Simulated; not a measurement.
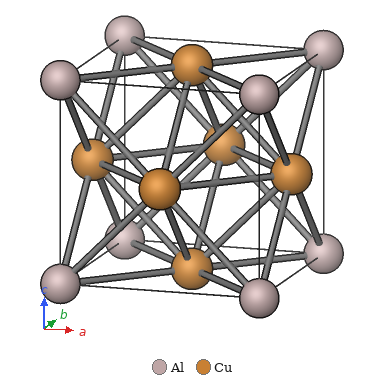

System: AlCu₃, space group Pm-3m (No. 221). The picture shows the cell.

Input file:
```
crystal:
  lattice:
    - [3.6324203627, 0.0, 0.0]
    - [0.0, 3.6324203627, 0.0]
    - [0.0, 0.0, 3.6324203627]
  atoms:
    - { symbol: Al, position: [0.0, 0.0, 0.0] }
    - { symbol: Cu, position: [0.5, 0.5, 0.0] }
    - { symbol: Cu, position: [0.5, 0.0, 0.5] }
    - { symbol: Cu, position: [0.0, 0.5, 0.5] }
basis:
  ecutwfc: 420
kpoints:
  mp_grid: { grid: [12, 12, 12] }
hamiltonian:
  xc: pbesol
scf:
  occupations: { method: fermi_dirac, width: 0.15 }
output:
  eigenvalues: true
phonons:
  method: dfpt
  eigenvectors: true
  qmesh: [4, 4, 4]
  temperatures: { t_max: 1000, t_step: 100 }
  qpath:
    path:
      - [[0.0, 0.0, 0.0], [0.0, 0.5, 0.0], [0.5, 0.5, 0.0], [0.0, 0.0, 0.0], [0.5, 0.5, 0.5], [0.0, 0.5, 0.0]]
      - [[0.5, 0.5, 0.5], [0.5, 0.5, 0.0]]
    npoints: 8
```

Command:
```bash
dft run input.yaml --threads 2 --pin off --max-ram 6144MiB --backend cpu --events-out ev --progress --plain --runs-dir out
```

Method: harmonic phonon frequencies at the irreducible points of a q mesh with atoms at rest in the given cell, q in fractions of the reciprocal cell vectors, no long-range term at q = 0, imaginary frequencies are negative, the first points where there are many; plane waves with PAW datasets. Level: PBEsol, no spin polarisation.

- wave cutoff: 420 eV
- k mesh: 12×12×12
- occupations: Fermi–Dirac
- smearing width: 0.15 eV
- pressure: 0 GPa
- phonon method: linear response
- q mesh: 4×4×4

Predict the phonon frequencies at several wave vectors (in fractions of the reciprocal vectors of the given cell).

No frequency is imaginary, so the structure is stable to these displacements at the wave vectors computed. The highest mode among the wave vectors computed lies at 314.3 cm⁻¹, at (−0.5 −0.5 −0.5).

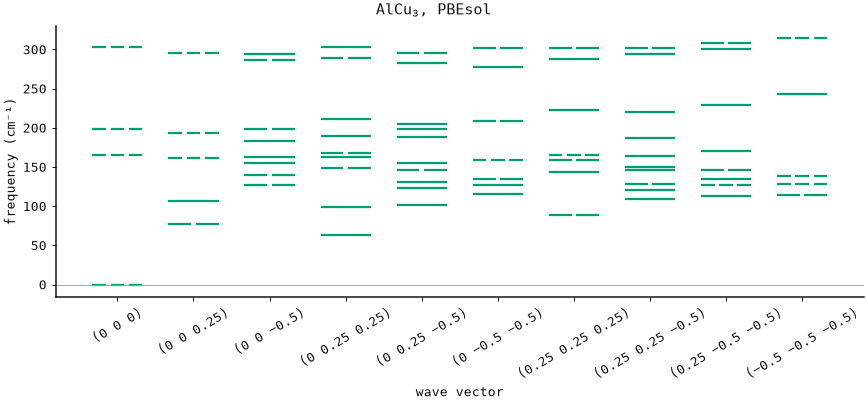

Imaginary frequencies are drawn as negative.

Limits of the calculation: levels loosely converged; metal sensitive to the k mesh.
